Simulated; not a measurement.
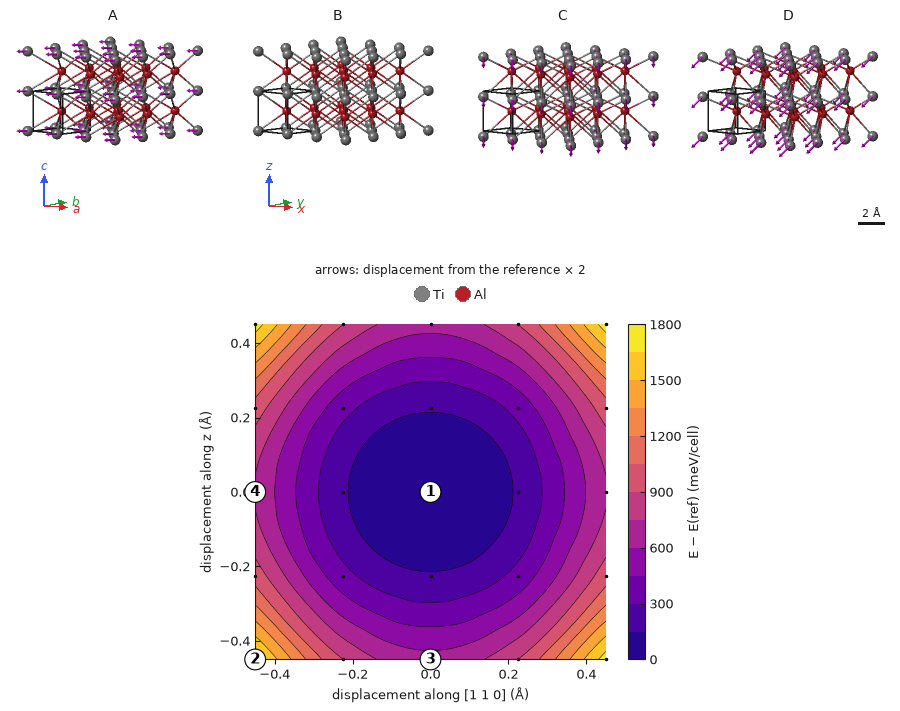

Energy scan for crystalline TiAl (Pm-3m), in which the Ti atom (one in each cell of 2 atoms) is moved over the plane of the Cartesian directions [1 1 0] and z, all else fixed. The map is interpolated between the computed points (dots). The frames are shuffled; each belongs to one numbered point. The picture is a ball-and-stick view of the cell of the calculation, repeated 3 × 3 × 2 with one cell outlined, seen nearly along the normal of the scanned plane. Purple arrows: displacements from the reference.

Computed with an electronic-structure code, DFT PBEsol, scalar-relativistic, plane waves, PAW. Settings: plane-wave cutoff 420 eV; k-point mesh 20 × 20 × 20; occupations gaussian; smearing width 0.15 eV; no spin polarisation. Energies (free energies at the smearing named) are counted from the relaxed crystal.

**Which frame belongs to which numbered point?**

Point 1 is frame B, at (0.000, 0.000) and 0 meV/cell; 2 is frame D, at (−0.450, −0.450) and 1723 meV/cell; 3 is frame C, at (0.000, −0.450) and 654 meV/cell; 4 is frame A, at (−0.450, 0.000) and 738 meV/cell. In pairs of (displacement along [1 1 0] (Å); displacement along z (Å)): the lowest computed point lies at (0.000, 0.000) (0 meV/cell), the highest at (−0.450, −0.450), (0.450, 0.450), (0.450, −0.450), (−0.450, 0.450) (1723 meV/cell).  Over the ranges scanned the energy rises by about as much along both axes.

Timing: 9 of the runs behind this (PBEsol single point; inputs of 2 atoms) needed 2.5 to 11 s of wall time each (median 6.5 s), on 1 to 2 threads of AMD EPYC 9R45 (Zen 5). Launch command of the longest: `dft run input.yaml --threads 2 --pin off --max-ram 5120MiB --backend cpu --events-out ev --progress --plain --runs-dir out`. The hosts were shared, so the times are rough. The program was a development build.
